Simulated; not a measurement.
# What a change does: geometry relaxation on Bi$_{2}$S$_{2}$O

System: Bi$_{2}$S$_{2}$O (P4/nmm, 10 atoms in the cell).
Method of run 1: DFT, PBE-D4, plane waves, PAW, no spin polarisation.

The structure derives from a Materials Project entry. The geometry comes from this level: PBE. Text and figures count atoms from 1; the logs count them from 0 in places.

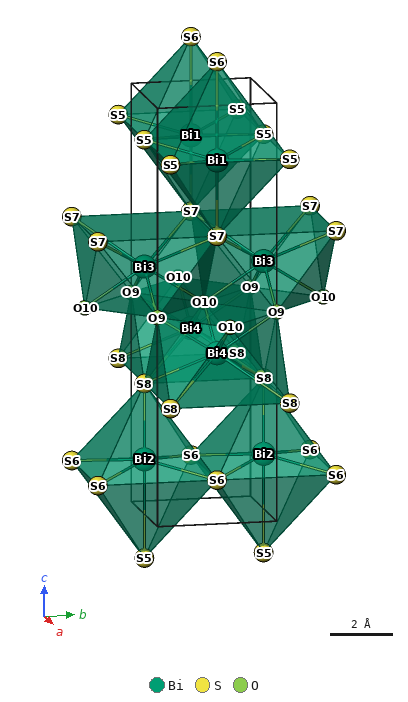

Figure 1. The starting structure (polyhedral view of the cell of the calculation, seen slightly off an axis; polyhedra are completed across the faces of the cell; atoms are numbered from 1 in the order of the input).

### Input file, run 1
```yaml
crystal:
  lattice:
    - [3.9503823017, 0.0, 0.0]
    - [0.0, 3.9503823017, 0.0]
    - [0.0, 0.0, 13.85924584]
  atoms:
    - { symbol: Bi, position: [0.0, 0.5, 0.8690106653] }
    - { symbol: Bi, position: [0.5, 0.0, 0.1309893347] }
    - { symbol: Bi, position: [0.5, 0.0, 0.5917716054] }
    - { symbol: Bi, position: [0.0, 0.5, 0.4082283946] }
    - { symbol: S, position: [0.5, 0.0, 0.8952098188] }
    - { symbol: S, position: [0.0, 0.5, 0.1047901812] }
    - { symbol: S, position: [0.0, 0.5, 0.687659745] }
    - { symbol: S, position: [0.5, 0.0, 0.312340255] }
    - { symbol: O, position: [0.0, 0.0, 0.5] }
    - { symbol: O, position: [0.5, 0.5, 0.5] }
kpoints:
  mp_grid: { grid: [6, 6, 2] }
hamiltonian:
  xc: pbe
  dispersion: d4
scf:
  occupations: { method: fermi_dirac, width: 0.02 }
relax:
  f_tol: 0.005
  cell: {}
output:
  write_density: true
  write_potential: true
  elf: true
  volumetric_format: npy
```

Launched with:
```bash
dft run input.yaml --threads 4 --pin off --max-ram 7372MiB --backend cpu --events-out ev --progress --plain --runs-dir out
```

Hardware: 4 threads of Arm Neoverse V1, 24 GiB of memory available, shared host.

### Output, shortened to warnings, some set-up lines, iterations and results (run 1)
```
Basis set: ecut = 420 eV, 4247 PW (Γ), exchange–correlation on 54×54×192 points (8 copies of the dense FFT grid, shifted against one another)
Symmetry: 16 space group operations
k-points: 20 of 72
Initial density: superposition of atomic densities (neutral atoms: chi_scale 0, normalization atom), corrected by the library's trained network
[...]
SCF iter   1: F=—  HF=-54334.853331 eV  |F-HF|=—  |Δ(HF+E_count)|=         —  Δρ=1.97e-3  dr2=4.12e-2  ethr=1.77e-3  ⟨swp⟩=6.4  Hψ=4787  notcnv=0
SCF iter   2: F=—  HF=-54334.848433 eV  |F-HF|=—  |Δ(HF+E_count)|=   4.90e-3  Δρ=9.83e-4  dr2=5.31e-3  ethr=4.29e-5  ⟨swp⟩=2.1  Hψ=1479  notcnv=0  defer=51
SCF iter   3: F=—  HF=-54334.848511 eV  |F-HF|=—  |Δ(HF+E_count)|=   7.75e-5  Δρ=2.81e-4  dr2=3.57e-4  ethr=5.53e-6  ⟨swp⟩=2.0  Hψ=1287  notcnv=0  defer=54
SCF iter   4: F=—  HF=-54334.848553 eV  |F-HF|=—  |Δ(HF+E_count)|=   4.25e-5  Δρ=7.49e-5  dr2=1.65e-5  ethr=3.72e-7  ⟨swp⟩=2.1  Hψ=1452  notcnv=0  defer=54
SCF iter   5: F=—  HF=-54334.848953 eV  |F-HF|=—  |Δ(HF+E_count)|=   4.00e-4  Δρ=1.63e-5  dr2=9.23e-7  ethr=1.72e-8  ⟨swp⟩=2.0  Hψ=1550  notcnv=0  defer=54
[... 25 lines ...]
SCF iter   6: F=-54334.849069 eV  HF=-54334.849069 eV  |F-HF|=7.28e-12  |Δ(HF+E_count)|=    0.00e0  Δρ=8.81e-9  dr2=9.77e-14  ethr=1.00e-12  ⟨swp⟩=1.0  Hψ=1160  notcnv=0
SCF iter   7: F=-54334.849069 eV  HF=-54334.849069 eV  |F-HF|=1.46e-11  |Δ(HF+E_count)|=  1.46e-11  Δρ=1.22e-9  dr2=5.33e-15  ethr=1.00e-12  ⟨swp⟩=1.0  Hψ=1160  notcnv=0
SCF iter   8: F=-54334.849069 eV  HF=-54334.849069 eV  |F-HF|=0.00e0  |Δ(HF+E_count)|=  7.28e-12  Δρ=3.28e-10  dr2=3.79e-16  ethr=1.00e-12  ⟨swp⟩=3.0  Hψ=3476  notcnv=0
SCF 4 converged in 8 iterations: F = -54334.849069 eV  dr2 = 3.79e-16
relax step   4: F+E_penalty+E_count = -54334.84906922 eV  Δ(F+E_penalty+E_count) = +1.929e-4 eV  max|allowed force component| = 2.282e-3 eV/Å  Δτ_max = 0.0000 Å  P = +0.003 …
basis re-selected at this cell: Δ(F+E_penalty+E_count) = +1.929e-4 eV, ΔP = -0.001 GPa vs the last step (what re-selecting the basis moved, of the pressure what is left beyond the Pulay correction that the steps carried, after the strain that the cell walked since its last selection, with what the …
SCF converged after 8 iterations
Free energy (F): -54334.849069 eV
Harris-Foulkes:  -54334.849069 eV  (|F-HF|=0.00e0)
Internal energy: -54334.849069 eV  (E = F + TS)
E sigma→0 (E₀):  -54334.849069 eV
Fermi energy:    9.250152 eV
--- Per-component energies (eV) ---
  E_band       = -395.195853
  E_kinetic    = 1981.184038
  E_local      = -8603.375176  (includes V_loc(G=0)·N_el)
  E_nonlocal   = 2463.980090
  E_hartree    = 3059.274115
  E_xc         = -1145.150156
  E_vxc        = -1119.341936  (∫ρ·V_xc dr)
  E_paw        = -45369.074831  (= ΣΔE_a)
  E_vpaw       = -1236.194193  (= ΣTr[D̂ρ^β])
  E_aug_tail   = 0.003094  (compensation charges beyond the density's cutoff)
  E_ewald      = -6717.740234
  E_disp       = -3.950010  (pairwise vdW)
  E_smearing   = -0.000000  (= −TS)
  E_closure    = 0.000000  (closes the sum)
  Σ components = -54334.849069   (vs F -54334.849069, Δ=0.00e0)
--- Forces (eV/Å), atoms counted from 1 ---
  atom   1  Bi    -0.00000000    -0.00000000    -0.00178288
  atom   2  Bi    -0.00000000    -0.00000000     0.00178288
  atom   3  Bi     0.00000000     0.00000000     0.00228202
  atom   4  Bi    -0.00000000     0.00000000    -0.00228202
  atom   5  S      0.00000000     0.00000000    -0.00077016
  atom   6  S      0.00000000     0.00000000     0.00077016
  atom   7  S      0.00000000     0.00000000     0.00166009
  atom   8  S      0.00000000     0.00000000    -0.00166009
  atom   9  O      0.00000000     0.00000000     0.00000000
  atom  10  O     -0.00000000     0.00000000     0.00000000
  max |Σ_I F_I| component: 5.53e-17 eV/Å
--- Stress (GPa, compression-positive) ---
        0.007650       0.000000       0.000000
        0.000000       0.007650       0.000000
        0.000000       0.000000      -0.006264
  P = ⅓ Tr σ = 0.0030 GPa (0.030 kbar)
--- Relaxed structure (3 steps of the walk, 2 accepted, 1 SCFs on fresh bases) ---
  F+E_penalty+E_count = -54334.84906922 eV   max|allowed force component| = 2.282e-3 eV/Å   (the final SCF, on the basis selected at the relaxed cell)
[...]
```

For run 2 the input was changed thus:
```diff
-  xc: pbe
-  dispersion: d4
+  xc: r2scan
+  dispersion: rvv10
```

How does run 2 compare with run 1?

The total energies belong to different models, so their difference says nothing on which is more stable or more accurate. The gap on the mesh goes from 0.99 to 1.16 eV. The volume per atom goes from 21.60 to 21.68 Å³. The functional changes from PBE to r2SCAN. The SCF takes 54 iterations over all geometry steps against 27. The default cutoff goes from 420 to 500 eV with the change. On the same kind of shared host run 2 took about 6.1 times as long.

### Output, shortened to warnings, some set-up lines, iterations and results (run 2)
```
Basis set: ecut = 500 eV, 5443 PW (Γ), exchange–correlation on 144×144×480 points (64 copies of the dense FFT grid, shifted against one another)
Symmetry: 16 space group operations
k-points: 20 of 72
Initial density: superposition of atomic densities (neutral atoms: chi_scale 0, normalization atom), corrected by the library's trained network
[...]
SCF iter   1: F=—  HF=-54390.922038 eV  |F-HF|=—  |Δ(HF+E_count)|=         —  Δρ=5.66e-3  dr2=7.04e-2  dr2_τ=1.21e-1  ethr=1.77e-3  ⟨swp⟩=6.2  Hψ=4632  notcnv=0
SCF iter   2: F=—  HF=-54391.023622 eV  |F-HF|=—  |Δ(HF+E_count)|=   1.02e-1  Δρ=3.38e-3  dr2=1.70e-2  dr2_τ=1.73e-3  ethr=7.33e-5  ⟨swp⟩=2.7  Hψ=2081  notcnv=0  defer=65
SCF iter   3: F=—  HF=-54391.024064 eV  |F-HF|=—  |Δ(HF+E_count)|=   4.42e-4  Δρ=1.60e-3  dr2=4.60e-3  dr2_τ=1.92e-4  ethr=1.77e-5  ⟨swp⟩=2.0  Hψ=1324  notcnv=0  defer=65
SCF iter   4: F=—  HF=-54391.024684 eV  |F-HF|=—  |Δ(HF+E_count)|=   6.19e-4  Δρ=7.36e-4  dr2=3.33e-3  dr2_τ=1.37e-4  ethr=4.79e-6  ⟨swp⟩=2.4  Hψ=1811  notcnv=0  defer=65
SCF iter   5: F=—  HF=-54391.024284 eV  |F-HF|=—  |Δ(HF+E_count)|=   4.00e-4  Δρ=2.06e-4  dr2=1.28e-4  dr2_τ=7.29e-6  ethr=3.46e-6  ⟨swp⟩=2.0  Hψ=1536  notcnv=0  defer=65
[... 58 lines ...]
SCF iter   2: F=—  HF=-54391.039237 eV  |F-HF|=—  |Δ(HF+E_count)|=   4.76e-5  Δρ=6.88e-6  dr2=3.86e-9  dr2_τ=5.06e-8  ethr=1.57e-11  ⟨swp⟩=3.6  Hψ=2942  notcnv=0
SCF iter   3: F=—  HF=-54391.039237 eV  |F-HF|=—  |Δ(HF+E_count)|=   2.01e-7  Δρ=6.39e-7  dr2=6.83e-10  dr2_τ=3.04e-10  ethr=4.02e-12  ⟨swp⟩=2.0  Hψ=2040  notcnv=0
SCF iter   4: F=-54391.039237 eV  HF=-54391.039237 eV  |F-HF|=2.18e-11  |Δ(HF+E_count)|=   1.07e-9  Δρ=1.54e-7  dr2=4.61e-11  dr2_τ=7.44e-12  ethr=1.00e-12  ⟨swp⟩=5.8  …
SCF 7 converged in 4 iterations: F = -54391.039237 eV  dr2 = 4.61e-11
relax step   7: F+E_penalty+E_count = -54391.03923739 eV  Δ(F+E_penalty+E_count) = -1.394e-4 eV  max|allowed force component| = 2.559e-4 eV/Å  Δτ_max = 0.0000 Å  P = +0.000 …
basis re-selected at this cell: Δ(F+E_penalty+E_count) = -1.394e-4 eV, ΔP = +0.001 GPa vs the last step (what re-selecting the basis moved, of the pressure what is left beyond the Pulay correction that the steps carried, after the strain that the cell walked since its last selection, with what the …
SCF converged after 4 iterations
Free energy (F): -54391.039237 eV
Harris-Foulkes:  -54391.039237 eV  (|F-HF|=2.18e-11)
Internal energy: -54391.039237 eV  (E = F + TS)
E sigma→0 (E₀):  -54391.039237 eV
Fermi energy:    9.180501 eV
--- Per-component energies (eV) ---
  E_band       = -467.182592
  E_kinetic    = 1977.203150
  E_local      = -8762.836525  (includes V_loc(G=0)·N_el)
  E_nonlocal   = 2467.175262
  E_hartree    = 3135.502347
  E_xc         = -1064.760571
  E_vxc        = -1216.323523  (∫ρ·V_xc dr)
  E_paw        = -45511.207522  (= ΣΔE_a)
  E_vpaw       = -1276.768115  (= ΣTr[D̂ρ^β])
  E_aug_tail   = 0.000776  (compensation charges beyond the density's cutoff)
  E_vtau       = 73.361820  (kinetic-family band-sum trace: ∫τ·v_τ [+ j·A + Jᵃ·Aᵃ] dr)
  E_ewald      = -6635.115393
  E_core_change = 2.999240  (= ΣΔE_core)
  E_smearing   = -0.000000  (= −TS)
  E_closure    = -0.000000  (closes the sum)
  Σ components = -54391.039237   (vs F -54391.039237, Δ=0.00e0)
--- Forces (eV/Å), atoms counted from 1 ---
  atom   1  Bi     0.00000000     0.00000000     0.00003665
  atom   2  Bi    -0.00000000     0.00000000    -0.00003665
  atom   3  Bi     0.00000000     0.00000000    -0.00025592
  atom   4  Bi     0.00000000     0.00000000     0.00025592
  atom   5  S      0.00000000     0.00000000     0.00014050
  atom   6  S      0.00000000     0.00000000    -0.00014050
  atom   7  S      0.00000000     0.00000000    -0.00009363
  atom   8  S     -0.00000000     0.00000000     0.00009363
  atom   9  O     -0.00000000     0.00000000    -0.00000000
  atom  10  O     -0.00000000     0.00000000     0.00000000
  max |Σ_I F_I| component: 1.36e-20 eV/Å
--- Stress (GPa, compression-positive) ---
       -0.000385       0.000000       0.000000
        0.000000      -0.000385       0.000000
        0.000000       0.000000       0.001040
  P = ⅓ Tr σ = 0.0001 GPa (0.001 kbar)
--- Relaxed structure (6 steps of the walk, 4 accepted, 1 SCFs on fresh bases) ---
[...]
```

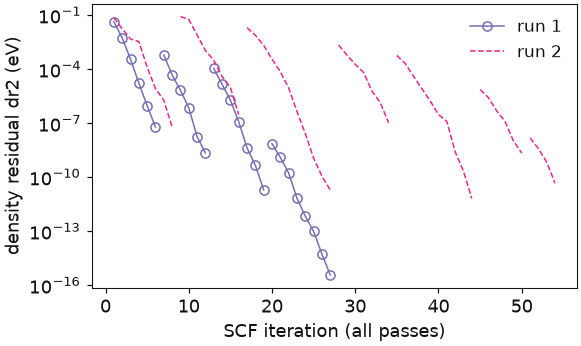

Figure 2. Convergence of the two runs: density residual dr2 against the SCF iteration. A break in a curve parts two SCF passes. Run 1 takes 27 iterations in all, and run 2 takes 54.

### The two runs side by side

| quantity | run 1 | run 2 |
| --- | --- | --- |
| outcome | converged | converged |
| free energy per atom (eV) | −5433.4849 | −5439.1039 |
| gap on the mesh (eV) | 0.99 | 1.16 |
| pressure (GPa) | 0.00 | 0.00 |
| volume per atom (Å³) | 21.60 | 21.68 |
| largest force (eV/Å) | 0.002 | 0.000 |
| SCF iterations | 27 | 54 |
| irreducible k-points | 20 | 20 |
| wall time (shared host) | 16 s | 99 s |

For both runs: Spin–orbit coupling is left out, which matters for Bi.
